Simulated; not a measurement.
# RuP (Pnma): from the first guess to the electronic structure

Task: find the zero-pressure cell of RuP (Pnma) and describe its electrons.

Computed with an electronic-structure code (DFT PBE, scalar-relativistic, plane waves, PAW, unless a step's input says otherwise).

Spin polarisation is switched off on purpose; where the compound carries moments, volume, stiffness and gap are then not the real material's.

**The experiment to reproduce.**

“Construction of A-B hetero-layer intermetallic crystals: case studies of the 1144-phase TM-phosphides AB(TM)4P4 (TM=Fe, Ru, Co, Ni”, 2021, arxiv:2103.15344 reports, for a powder of RuP at 300 K: lattice constant a 5.524 ± 0.001 Å; lattice constant c 6.128 ± 0.001 Å.

The results are compared with them further down.

### Step 1. Starting point

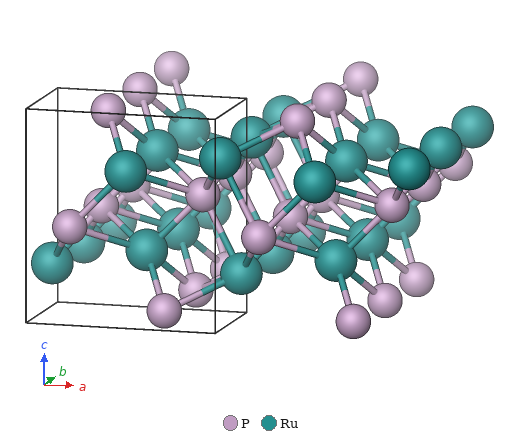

The starting structure, seen slightly off an axis (phosphorus pink, ruthenium teal). 2×3×1 cells are drawn.

As a file:

```xyz
8
Lattice="5.5334 0.0000 0.0000 0.0000 3.1849 0.0000 0.0000 0.0000 6.1313" Properties=species:S:1:pos:R:3 pbc="T T T"
P     3.8164    0.7962    0.4038
P     1.7169    2.3887    5.7275
P     1.0497    0.7962    2.6619
P     4.4836    2.3887    3.4694
Ru    2.6896    0.7962    4.3356
Ru    2.8438    2.3887    1.7957
Ru    5.4562    0.7962    4.8613
Ru    0.0771    2.3887    1.2699
```

### Step 2. Relaxing cell and atoms

input.yaml reads:

```yaml
crystal:
  lattice:
    - [5.5333869869, 0.0, 0.0]
    - [0.0, 3.18493435, 0.0]
    - [0.0, 0.0, 6.1312627877]
  atoms:
    - { symbol: P, position: [0.68971157, 0.25, 0.06585528] }
    - { symbol: P, position: [0.31028843, 0.75, 0.93414472] }
    - { symbol: P, position: [0.18971157, 0.25, 0.43414472] }
    - { symbol: P, position: [0.81028843, 0.75, 0.56585528] }
    - { symbol: Ru, position: [0.48605919, 0.25, 0.70712388] }
    - { symbol: Ru, position: [0.51394081, 0.75, 0.29287612] }
    - { symbol: Ru, position: [0.98605919, 0.25, 0.79287612] }
    - { symbol: Ru, position: [0.01394081, 0.75, 0.20712388] }
basis:
  ecutwfc: 420
  ecutrho_ratio: 4
kpoints:
  mp_grid: { grid: [6, 10, 6] }
hamiltonian:
  xc: pbe
scf:
  occupations: { method: gaussian, width: 0.05 }
output:
  forces: true
  stress: true
  eigenvalues: true
relax:
  f_tol: 0.01
  max_steps: 60
  cell: { stress_tol: 0.04 }
```

Started as:

```sh
$ dft run input.yaml --threads 2 --pin off --max-ram 5120MiB --backend cpu --events-out ev --progress --plain --runs-dir out
```

The program printed, shortened:

```text
Warning: RAYON_NUM_THREADS=2 ignored (pool sized by the plan → 2); use --threads N
[...]
Pseudopotentials: kind: paw
Pseudopotential: P, paw, valence charge 5, recommended cutoff 420 eV (normal), P.paw
Pseudopotential: Ru, paw, valence charge 16, recommended cutoff 420 eV (normal), Ru.paw
Functional definition: PBE
[...]
Crystal: 8 atoms, lattice volume = 108.054 Å³
Basis set: ecut = 420 eV, 2141 PW (Γ), exchange–correlation on 80×48×90 points (8 copies of the dense FFT grid, shifted against one another)
Bands: 51, of which v1, the nominal top of the filled ones, is band 42 counted from 1 (41 counted from 0)
Symmetry: 8 space group operations
Space group: Pnma (ITA 62), of the structure as read, at distance tolerance 4.8e-5 Å
k-points: 96 of 360
[...]
SCF iter   1: F=—  HF=-26542.042188 eV  |F-HF|=—  |Δ(HF+E_count)|=         —  Δρ=9.73e-3  dr2=7.15e-2  ethr=1.77e-3  ⟨swp⟩=6.9  Hψ=19083  notcnv=0  defer=16
[...]
relax step   1: F+E_penalty+E_count = -26542.02643263 eV  Δ(F+E_penalty+E_count) = +0.000e0 eV  max|allowed force component| = 1.423e-1 eV/Å  Δτ_max = 0.0000 Å  P = +2.882 GPa  Ω = 108.054 Å³  (6 SCF iters, dr2 threshold 1.00e-7 eV, accepted)
[...]
  atom   1  P      0.00227496     0.00000000     0.00225107
  atom   2  P     -0.00227496     0.00000000    -0.00225107
  atom   3  P      0.00227496     0.00000000    -0.00225107
  atom   4  P     -0.00227496     0.00000000     0.00225107
  atom   5  Ru     0.00019594     0.00000000    -0.00181249
  atom   6  Ru    -0.00019594    -0.00000000     0.00181249
  atom   7  Ru     0.00019594     0.00000000     0.00181249
  atom   8  Ru    -0.00019594    -0.00000000    -0.00181249
[...]
--- Stress (GPa, compression-positive) ---
        0.026875       0.000000       0.000000
        0.000000       0.031786       0.000000
        0.000000       0.000000       0.021998
  P = ⅓ Tr σ = 0.0269 GPa (0.269 kbar)
--- Band table (eV; the first three rows and the last of 96) ---
[...]
--- Relaxed structure (6 steps of the walk, 6 accepted, 1 SCFs on fresh bases) ---
  F+E_penalty+E_count = -26542.05697703 eV   max|allowed force component| = 2.275e-3 eV/Å   (the final SCF, on the basis selected at the relaxed cell)
  cell:  # Å, volume = 108.6163 Å³
    - [5.554181101692783, 0.0, 0.0]
    - [0.0, 3.1487599842933385, 0.0]
    - [0.0, 0.0, 6.210627759587822]
  atoms:
    - { symbol: P, position: [0.6909646553938681, 0.25, 0.06371526902340231] }
    - { symbol: P, position: [0.309035344606132, 0.75, 0.9362847309765974] }
    - { symbol: P, position: [0.190964655393868, 0.25, 0.43628473097659765] }
    - { symbol: P, position: [0.809035344606132, 0.75, 0.5637152690234021] }
    - { symbol: Ru, position: [0.4912327075556052, 0.25, 0.7062749128014447] }
    - { symbol: Ru, position: [0.5087672924443949, 0.75, 0.29372508719855506] }
    - { symbol: Ru, position: [0.9912327075556051, 0.25, 0.7937250871985548] }
    - { symbol: Ru, position: [0.008767292444394859, 0.75, 0.2062749128014449] }
```

Run time: 2.1 min. Hardware: 2 threads of Arm Neoverse V1, shared host; peak memory 0.65 GiB.

The steps of the relaxation:

```tsv
step	energy from step 1 (meV/atom)	largest force component (eV/Å)	pressure (GPa)	volume (Å³/atom)
1	0.0	0.142	2.88	13.507
2	-3.0	0.085	-0.23	13.636
3	-3.2	0.076	-0.07	13.608
4	-3.7	0.030	-0.18	13.588
5	-3.8	0.007	-0.01	13.579
6	-3.8	0.002	0.03	13.577
7	-3.8	0.002	0.03	13.577
```

Step 1 is the start. Step 7 repeats the geometry before it on a plane-wave basis chosen anew for the final cell, which leaves the energy as it was. The run keeps the 8 symmetry operations that it found, so it can't reach a distortion that breaks them.

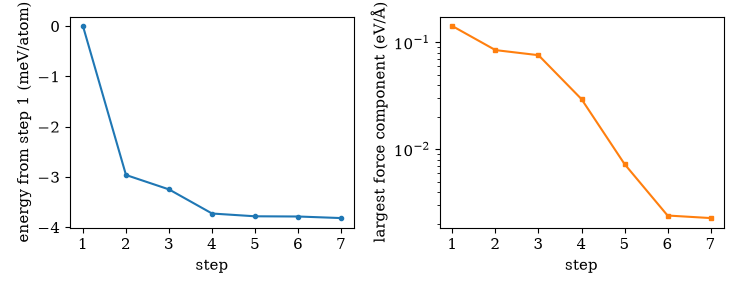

Energy (left) and largest force (right) by step.

Read off: volume 13.577 Å³/atom, pressure 0.03 GPa, metallic.

### Step 3. The cell, before and after

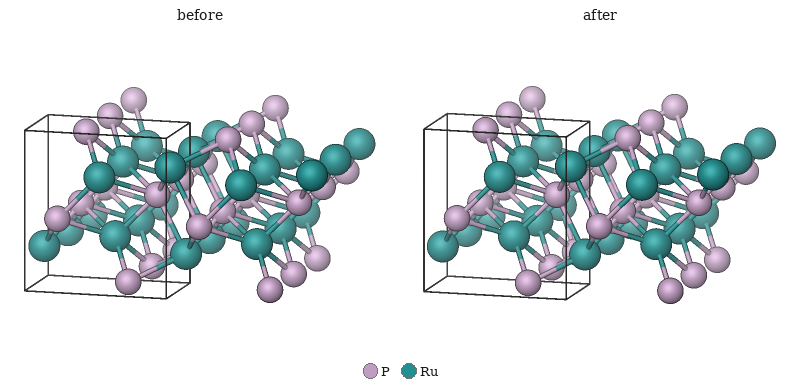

Before and after, drawn at the same scale.

How the cell compares, before and after:

| cell as typed | before | after | change |
| --- | --- | --- | --- |
| a (Å) | 5.533 | 5.554 | +0.4 % |
| b (Å) | 3.185 | 3.149 | -1.1 % |
| c (Å) | 6.131 | 6.211 | +1.3 % |
| volume (Å³/atom) | 13.507 | 13.577 | +0.5 % |
| shortest distance (Å) | 2.328 | 2.354 | +1.1 % |
| space group | Pnma | Pnma | same |

### Step 4. A single point with the electronic structure

input.yaml reads:

```yaml
crystal:
  lattice:
    - [5.5541811017, 0.0, 0.0]
    - [0.0, 3.1487599843, 0.0]
    - [0.0, 0.0, 6.2106277596]
  atoms:
    - { symbol: P, position: [0.6909646554, 0.25, 0.063715269] }
    - { symbol: P, position: [0.3090353446, 0.75, 0.936284731] }
    - { symbol: P, position: [0.1909646554, 0.25, 0.436284731] }
    - { symbol: P, position: [0.8090353446, 0.75, 0.563715269] }
    - { symbol: Ru, position: [0.4912327076, 0.25, 0.7062749128] }
    - { symbol: Ru, position: [0.5087672924, 0.75, 0.2937250872] }
    - { symbol: Ru, position: [0.9912327076, 0.25, 0.7937250872] }
    - { symbol: Ru, position: [0.0087672924, 0.75, 0.2062749128] }
basis:
  ecutwfc: 420
  ecutrho_ratio: 4
kpoints:
  mp_grid: { grid: [6, 10, 6] }
  band_path:
    path:
      - [[0.0, 0.0, 0.0], [0.5, 0.0, 0.0], [0.5, 0.5, 0.0], [0.0, 0.5, 0.0], [0.0, 0.0, 0.0], [0.0, 0.0, 0.5], [0.5, 0.0, 0.5], [0.5, 0.5, 0.5], [0.0, 0.5, 0.5], [0.0, 0.0, 0.5]]
      - [[0.5, 0.0, 0.0], [0.5, 0.0, 0.5]]
      - [[0.0, 0.5, 0.0], [0.0, 0.5, 0.5]]
      - [[0.5, 0.5, 0.0], [0.5, 0.5, 0.5]]
    npoints: 14
hamiltonian:
  xc: pbe
scf:
  occupations: { method: gaussian, width: 0.05 }
  n_extra_bands: 28
output:
  forces: true
  stress: true
  eigenvalues: true
  populations: true
  dos: { projected: true, de: 0.02, nscf_kmesh: { grid: [9, 15, 9] } }
  bader: true
```

Started as:

```sh
$ dft run input.yaml --threads 2 --pin off --max-ram 5120MiB --backend cpu --events-out ev --progress --plain --runs-dir out
```

The program printed:

```text
Warning: RAYON_NUM_THREADS=2 ignored (pool sized by the plan → 2); use --threads N
scf.n_extra_bands = 28 over 42 filled bands (N_el = 84.0): the run solves 70 bands
Engine: dft, aarch64-unknown-linux-gnu
[... 4 set-up lines as earlier in the session ...]
  parameter kappa = 0.804
  parameter beta = 0.06672455060314922
  exchange = pbe_x(kappa = kappa, mu = beta*pi^2/3)
  correlation = pbe_c(beta = beta)
Crystal: 8 atoms, lattice volume = 108.616 Å³
Basis set: ecut = 420 eV, 2121 PW (Γ), exchange–correlation on 80×48×90 points (8 copies of the dense FFT grid, shifted against one another)
Bands: 70, of which v1, the nominal top of the filled ones, is band 42 counted from 1 (41 counted from 0)
[... 2 set-up lines as earlier in the session ...]
k-points: 96 of 360
Non-local potential: P, projectors of the file, l = 0: 2, l = 1: 2, l = 2: 2
Non-local potential: Ru, projectors of the file, l = 0: 3, l = 1: 2, l = 2: 2, l = 3: 1
PAW form: soft (Blöchl's): semilocal exchange-correlation on the pseudo side does not see the compensation charge
PAW one-centre angular grid: P, 110 points (default); XC on 64 Gauss nodes
PAW one-centre angular grid: Ru, 590 points (default); XC on 64 Gauss nodes
Initial density: superposition of atomic densities (neutral atoms: chi_scale 0, normalization atom), corrected by the library's trained network
Initial wavefunctions: pseudopotential atomic-orbital guess
Functional: x = pbe(κ = 0.804, μ = 0.2195149727645171), c = pbe(β = 0.06672455060314922)
SCF iter   1: F=—  HF=-26542.074746 eV  |F-HF|=—  |Δ(HF+E_count)|=         —  Δρ=1.02e-2  dr2=7.95e-2  ethr=1.77e-3  ⟨swp⟩=5.6  Hψ=29268  notcnv=0  defer=907
preconditioner: auto → Kerker (q_TF=auto, 2.614 Å⁻¹)  [metal: Δε(μ)=0.001 eV  Ē_g=12.146 eV  σ=0.050 eV  W_gap=0.02  n_scr=38 (ndim 8)  ℏωp=25.7 eV  f_vac=0.000  D(μ)=6.53/eV (n_scr^D=72)]
SCF iter   2: F=—  HF=-26542.061812 eV  |F-HF|=—  |Δ(HF+E_count)|=   1.29e-2  Δρ=4.98e-3  dr2=2.27e-2  ethr=9.47e-5  ⟨swp⟩=1.0  Hψ=7780  notcnv=0  defer=1493
SCF iter   3: F=—  HF=-26542.057110 eV  |F-HF|=—  |Δ(HF+E_count)|=   4.70e-3  Δρ=6.83e-4  dr2=5.48e-4  ethr=2.70e-5  ⟨swp⟩=2.2  Hψ=7131  notcnv=0  defer=1493
SCF iter   4: F=—  HF=-26542.056992 eV  |F-HF|=—  |Δ(HF+E_count)|=   1.18e-4  Δρ=1.38e-4  dr2=1.60e-5  ethr=6.53e-7  ⟨swp⟩=2.1  Hψ=8156  notcnv=0  defer=1493
SCF iter   5: F=—  HF=-26542.056977 eV  |F-HF|=—  |Δ(HF+E_count)|=   1.50e-5  Δρ=3.68e-5  dr2=1.38e-6  ethr=1.91e-8  ⟨swp⟩=2.3  Hψ=7117  notcnv=0  defer=1493
SCF iter   6: F=-26542.056977 eV  HF=-26542.056977 eV  |F-HF|=1.74e-9  |Δ(HF+E_count)|=   6.05e-8  Δρ=8.45e-6  dr2=6.57e-8  ethr=1.19e-10  ⟨swp⟩=10.2  Hψ=39121  notcnv=0
SCF 1 converged in 6 iterations: F = -26542.056977 eV  dr2 = 6.57e-8
NSCF: frozen V_eff on 172 k-points
NSCF: frozen V_eff on 200 k-points
SCF converged after 6 iterations
Free energy (F): -26542.056977 eV
Harris-Foulkes:  -26542.056977 eV  (|F-HF|=1.74e-9)
Internal energy: -26542.049194 eV  (E = F + TS)
E sigma→0 (E₀):  -26542.053085 eV
Entropy (-TS):   -0.007783 eV (-0.973 meV/atom)
Fermi energy:    17.984904 eV
--- Per-component energies (eV) ---
  E_band       = -366.114496
  E_kinetic    = 2361.573897
  E_local      = -6961.001464  (includes V_loc(G=0)·N_el)
  E_nonlocal   = 1508.401356
  E_hartree    = 2428.448246
  E_xc         = -1016.308195
  E_vxc        = -1211.280030  (∫ρ·V_xc dr)
  E_paw        = -16123.050963  (= ΣΔE_a)
  E_vpaw       = -920.698698  (= ΣTr[D̂ρ^β])
  E_aug_tail   = -0.000690  (compensation charges beyond the density's cutoff)
  E_ewald      = -8740.111380
  E_smearing   = -0.007783  (= −TS)
  E_closure    = -0.000000  (closes the sum)
  Σ components = -26542.056977   (vs F -26542.056977, Δ=0.00e0)
--- Forces (eV/Å), atoms counted from 1 ---
  atom   1  P      0.00231819    -0.00000000     0.00223734
  atom   2  P     -0.00231819     0.00000000    -0.00223734
  atom   3  P      0.00231819     0.00000000    -0.00223734
  atom   4  P     -0.00231819    -0.00000000     0.00223734
  atom   5  Ru     0.00019712    -0.00000000    -0.00189319
  atom   6  Ru    -0.00019712     0.00000000     0.00189319
  atom   7  Ru     0.00019712    -0.00000000     0.00189319
  atom   8  Ru    -0.00019712     0.00000000    -0.00189319
  max |Σ_I F_I| component: 1.73e-18 eV/Å
--- Stress (GPa, compression-positive) ---
        0.026806      -0.000000       0.000000
       -0.000000       0.031883       0.000000
        0.000000       0.000000       0.022015
  P = ⅓ Tr σ = 0.0269 GPa (0.269 kbar)
--- Band table (eV; the first three rows and the last of 96) ---
  k-point 0: bands = ["-54.9668", "-54.9525", "-54.9344", "-54.9202", "-25.2716", "-25.2497", "-25.0833", "-25.0616", "-24.9427", "-24.9413", "-24.9413", "-24.9044", "-24.9018", "-24.8947", "-24.8932", "-24.8658", "3.4456", "5.3569", "6.3293", "7.1675", "10.1573", "10.5030", "11.9896", "12.3391", "12.7728", "12.9816", "13.0557", "13.2288", "13.4634", "14.0644", "14.7148", "14.9668", "15.0146", "15.3044", "15.3188", "15.4018", "15.8920", "16.4008", "16.7403", "16.9038", "17.2607", "17.3790", "17.4416", "18.5622", "19.2772", "19.9457", "20.1266", "20.3579", "20.3904", "21.7842", "22.7994", "23.1037", "23.4868", "23.9576", "24.6603", "25.4520", "25.5004", "26.5998", "26.8569", "26.8885", "27.1473", "28.0028", "28.5190", "28.6426", "28.9723", "29.5092", "30.1697", "31.0059", "31.5097", "31.8825"]
  k-point 1: bands = ["-54.9661", "-54.9540", "-54.9329", "-54.9209", "-25.2701", "-25.2512", "-25.0802", "-25.0608", "-24.9433", "-24.9431", "-24.9399", "-24.9125", "-24.8957", "-24.8939", "-24.8938", "-24.8671", "3.5416", "5.1628", "6.4167", "7.1166", "10.0061", "11.0082", "11.7679", "12.2502", "12.8307", "12.9296", "13.1199", "13.3280", "13.4816", "13.9782", "14.5240", "14.7980", "15.1725", "15.3133", "15.3293", "15.5748", "15.9188", "16.1407", "16.2579", "16.9682", "17.1665", "17.4121", "17.9758", "18.5571", "19.4855", "19.8781", "20.1431", "20.3736", "20.6177", "21.8383", "22.3789", "23.3107", "23.3293", "24.2286", "24.9266", "25.3601", "26.0160", "26.2355", "26.5027", "26.7180", "27.0196", "27.9865", "28.7719", "28.7852", "29.2968", "29.3507", "29.9428", "30.3608", "31.5176", "31.9925"]
  k-point 2: bands = ["-54.9641", "-54.9574", "-54.9295", "-54.9229", "-25.2661", "-25.2551", "-25.0724", "-25.0604", "-24.9464", "-24.9452", "-24.9357", "-24.9214", "-24.8973", "-24.8956", "-24.8851", "-24.8712", "3.8178", "4.7257", "6.5950", "6.9796", "10.1169", "11.1700", "11.8551", "12.2502", "12.6241", "13.1674", "13.2832", "13.3953", "13.5048", "13.7970", "14.0745", "14.8279", "15.0219", "15.1564", "15.5527", "15.6547", "15.9025", "15.9254", "15.9460", "16.7215", "17.1052", "17.3462", "18.8004", "18.9087", "19.6929", "19.7281", "20.0468", "20.2646", "21.2700", "21.9304", "21.9806", "22.8642", "23.9166", "24.6642", "24.7873", "25.1363", "25.9399", "26.3221", "26.4480", "26.9525", "27.0532", "27.8726", "28.0538", "28.9331", "29.0461", "29.3692", "30.0439", "31.0152", "31.0678", "31.3163"]
  k-point 95: bands = ["-54.9359", "-54.9359", "-54.9359", "-54.9359", "-25.0987", "-25.0987", "-25.0987", "-25.0987", "-25.0424", "-25.0424", "-25.0424", "-25.0424", "-24.9435", "-24.9435", "-24.9435", "-24.9435", "6.5407", "6.5407", "6.5407", "6.5407", "10.6986", "10.6986", "10.6986", "10.6986", "12.8713", "12.8713", "12.8713", "12.8713", "13.5552", "13.5552", "13.5552", "13.5552", "15.2952", "15.2952", "15.2952", "15.2952", "16.5643", "16.5643", "16.5643", "16.5643", "17.9942", "17.9942", "17.9942", "17.9942", "20.1686", "20.1686", "20.1686", "20.1686", "21.4004", "21.4004", "21.4004", "21.4004", "23.0820", "23.0820", "23.0820", "23.0820", "25.9299", "25.9299", "25.9299", "25.9299", "29.1309", "29.1309", "29.1309", "29.1309", "30.4673", "30.4673", "30.4673", "30.4673", "33.2029", "33.2029"]
--- Löwdin populations: 8 sites ---
  site symbol       q [e]
     0      P      4.8355
     1      P      4.8355
     2      P      4.8355
     3      P      4.8355
     4     Ru     15.9651
     5     Ru     15.9651
     6     Ru     15.9651
     7     Ru     15.9651
  spilling = 0.009491 (of n_electrons = 84.000000)
--- Bader charges: 8 sites ---
  site symbol  charge [e]  shift [e]
     0      P     -0.1379     0.0028
     1      P     -0.1379     0.0028
     2      P     -0.1379     0.0028
     3      P     -0.1379     0.0028
     4     Ru      0.1379     0.0028
     5     Ru      0.1379     0.0028
     6     Ru      0.1379     0.0028
     7     Ru      0.1379     0.0028
  estimated error of the sums over rays = 5.9e-4 e
```

Run time: 2 min. Hardware: 2 threads of Arm Neoverse V1, shared host; peak memory 1.1 GiB.

In short: volume 13.577 Å³/atom, pressure 0.03 GPa, a metal on this mesh.

Levels next to the Fermi level at the named points, in eV from the Fermi level:

```tsv
point	filled	empty
Γ	-0.72 -0.61 -0.54	0.58 1.29 1.96
X	-1.23 -0.99 -0.99	0.37 0.37 2.00
S	-0.84 -0.84 -0.84	0.07 0.07 0.07
Y	-1.70 -1.25 -1.25	0.01 0.01 0.23
Z	-1.70 -0.74 -0.74	1.32 1.32 1.76
U	-1.55 -0.75 -0.75	1.09 1.09 1.38
R	-1.42 -1.42 -1.42	0.01 0.01 0.01
T	-1.29 -0.03 -0.03	0.11 0.11 1.02
```

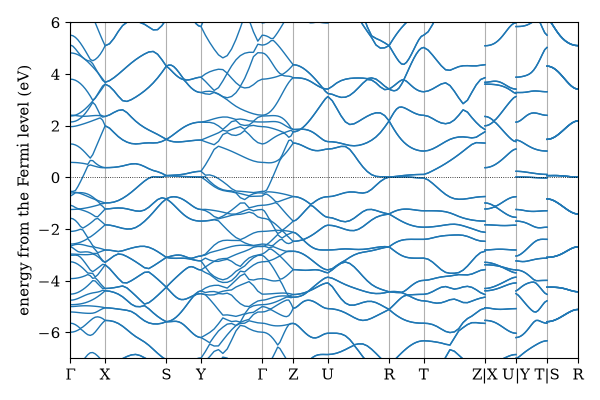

Bands along the path. Levels are joined in order of energy over 14 intervals a leg, so crossings can look like kinks. Deeper bands lie below the window.

The density of states, summed over windows 1 eV wide (Fermi level at zero):

```tsv
from	to	total	Ru 4d	P 3p
-7	-6	4.65	1.66	2.51
-6	-5	5.60	2.82	2.44
-5	-4	7.48	4.51	2.54
-4	-3	6.83	4.36	2.08
-3	-2	6.11	5.02	0.80
-2	-1	6.89	6.04	0.48
-1	0	4.00	3.35	0.45
0	1	3.54	2.45	0.74
1	2	4.66	2.48	1.49
2	3	4.49	1.79	1.96
3	4	4.60	1.51	2.25
4	5	3.12	0.89	1.56
5	6	1.75	0.12	0.25
```

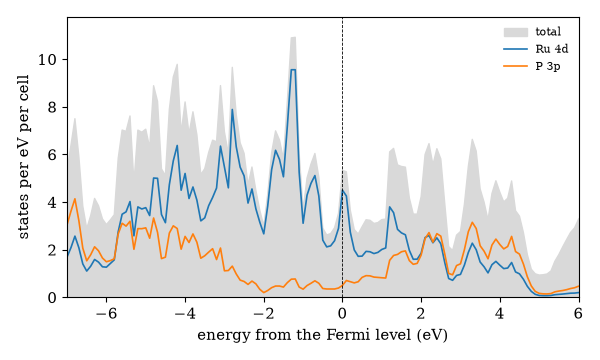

Total and projected density of states, in bins of 0.1 eV; the range shown is -7 to 6 eV.

### Step 5. Summary of results

| quantity | value |
| --- | --- |
| space group | Pnma (No. 62) |
| conventional cell | a = 5.554 Å, b = 3.149 Å, c = 6.211 Å, α = 90.00°, β = 90.00°, γ = 90.00° |
| volume | 13.577 Å³/atom |
| pressure | 0.03 GPa |
| gap | none (metal) |
| states at the Fermi level | about 3.4 (mean within 0.5 eV; 5.4 at the level itself) per eV per cell |
| Bader charges | P -0.14; Ru +0.14 e |

What this shows: Over the one relaxation shown the cell moved from 13.51 to 13.58 Å³/atom, a change of +0.5 %, where the pressure is zero within 0.03 GPa. Bands cross the Fermi level, so it is a metal at this level; the largest share of the states at the Fermi level is Ru 4d (82 % of the projected weight). Ru gives up the most charge, +0.14 e by Bader's partition. A measured lattice constant a of RuP is 5.524 Å (300 K; powder; “Construction of A-B hetero-layer intermetallic crystals: case studies of the 1144-phase TM-phosphides AB(TM)4P4 (TM=Fe, Ru, Co, Ni”, 2021, arxiv:2103.15344); the calculated 5.554 Å misses it by +0.5 %. The calculation is for 0 K without zero-point motion. A measured lattice constant c of RuP is 6.128 Å (300 K; powder; “Construction of A-B hetero-layer intermetallic crystals: case studies of the 1144-phase TM-phosphides AB(TM)4P4 (TM=Fe, Ru, Co, Ni”, 2021, arxiv:2103.15344); the calculated 6.211 Å misses it by +1.3 %.
